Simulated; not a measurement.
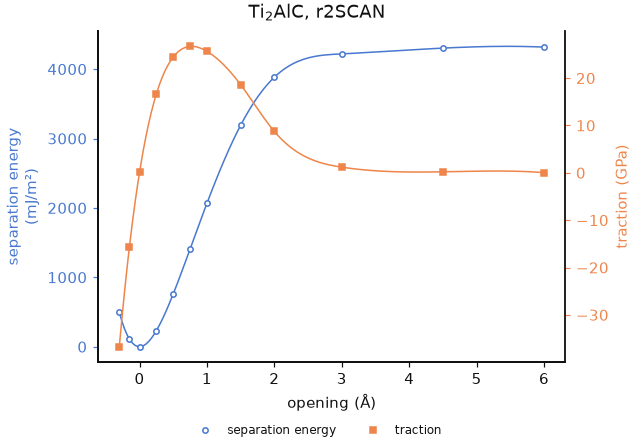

Method: rigid opening of a crystal across a plane by lengthening cell vector c along the normal, one cut a cell, unrelaxed, by plane-wave density functional theory with PAW datasets, free energies less that of the undisturbed cell; scalar-relativistic. Level: r2SCAN, no spin polarisation.

wave cutoff 500 eV; k mesh 14×14×3; occupations Gaussian; smearing width 0.15 eV; k shift (0, 0, 0) (mesh steps); start relaxed; height of the cut 0 (fraction of cell vector c).

The given structure:
```
CELL_PARAMETERS angstrom
-3.05474 0.00000 0.00000
-1.52737 -2.64548 0.00000
0.00000 0.00000 13.71823
ATOMIC_POSITIONS crystal
Ti 0.33333 0.33333 0.91671
Ti 0.66667 0.66667 0.41671
Ti 0.66667 0.66667 0.74979
Ti 0.33333 0.33333 0.24979
Al 0.33333 0.33333 0.58325
Al 0.66667 0.66667 0.08325
C 0.00000 0.00000 0.83325
C 0.00000 0.00000 0.33325
```

Caption: Separation energy and traction against opening for Ti₂AlC, space group P6_3/mmc (No. 194).

The energy levels off at about 4320 mJ/m², the work of separating the two rigid halves, or 2160 mJ/m² for each new face on average. The energy rises on both sides of the starting structure, which is therefore the lowest of these points. The separation energy is 496.6 mJ/m² at opening −0.30 Å and 4316.9 mJ/m² at 6.00 Å; the lowest computed point is at opening 0.00 Å (0.0 mJ/m²). The traction goes from −36.72 GPa at opening −0.30 Å to 0.03 GPa at 6.00 Å, not monotonically, with a high of 26.69 GPa at 0.75 Å. The greatest sampled traction is 26.7 GPa.

Timing: 12 of the runs behind this (r2SCAN single point; inputs of 8 atoms) needed 14 to 35 s of wall time each (median 30 s), on 2 threads of Intel Xeon Platinum 8259CL (Skylake/Cascade Lake). Launch command: `dft run input.yaml --threads 2 --pin off --max-ram 5120MiB --backend cpu --events-out ev --progress --plain --runs-dir out`. The hosts were shared, and the program was a development build.
